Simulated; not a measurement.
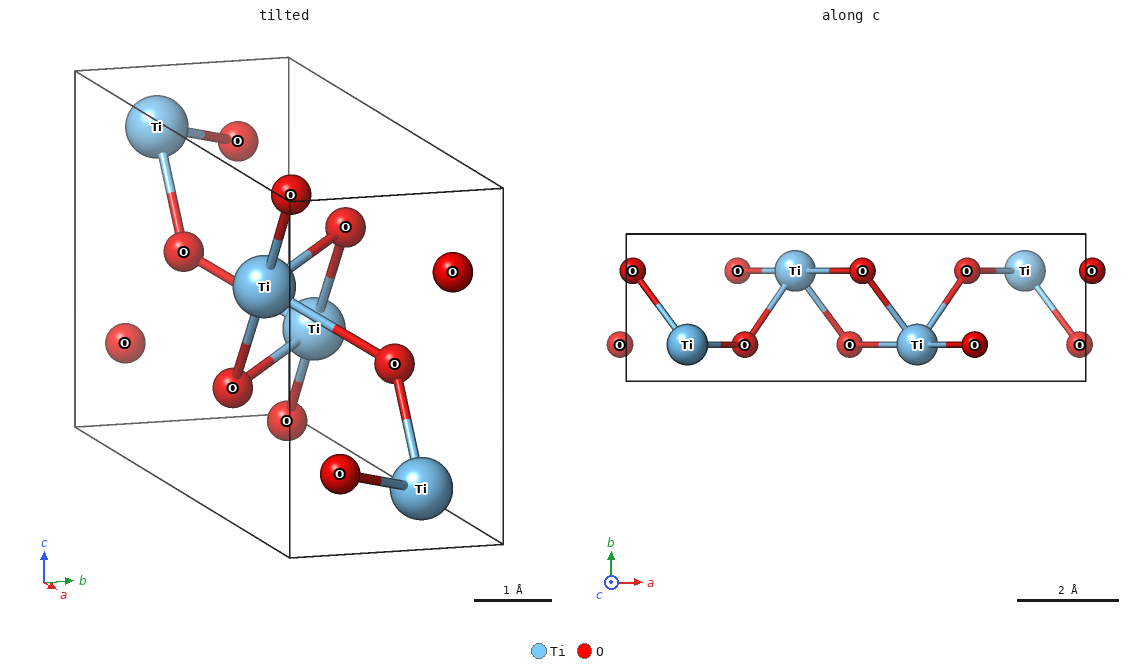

Ball-and-stick representation of a periodic structure, projected slightly off an axis and along the c axis. Atoms at the boundary of the conventional unit cell (the box) are drawn once for each face, edge or corner they touch.

TiO2, space group Pnma (No. 62), a = 9.15 Å, b = 2.94 Å, c = 4.75 Å, α = 90.00°, β = 90.00°, γ = 90.00°.

The numbers come from DFT r2SCAN, scalar-relativistic, plane waves, PAW, using 500 eV cutoff, the zone sampled with 4×8×6 points, Gaussian smearing of 0.02 eV, no spin polarisation.

Question: Does it come out as a metal, or with a gap?

Answer: An insulator at this level, with a gap of 3.05 eV on the k-mesh (the true edges may lie between mesh points, so the gap can be somewhat smaller).

The cell started as a structure based on an entry of the Crystallography Open Database. It was relaxed at fixed volume with the program, DFT r2SCAN, scalar-relativistic, plane waves, PAW.

At this level of theory the run's own cell isn't at rest (compressed, at 6 GPa), so its distances can differ from those at equilibrium, the more so the softer the solid.

The r2SCAN fixed-volume relaxation behind this (12 atoms in its input) took 3.8 min of wall time on 2 threads of Arm Neoverse V2, with a peak memory of 0.93 GiB. The command was `dft run input.yaml --threads 2 --pin off --max-ram 5120MiB --backend cpu --events-out ev --progress --plain --runs-dir out`. The host was shared, and the program was a development build.
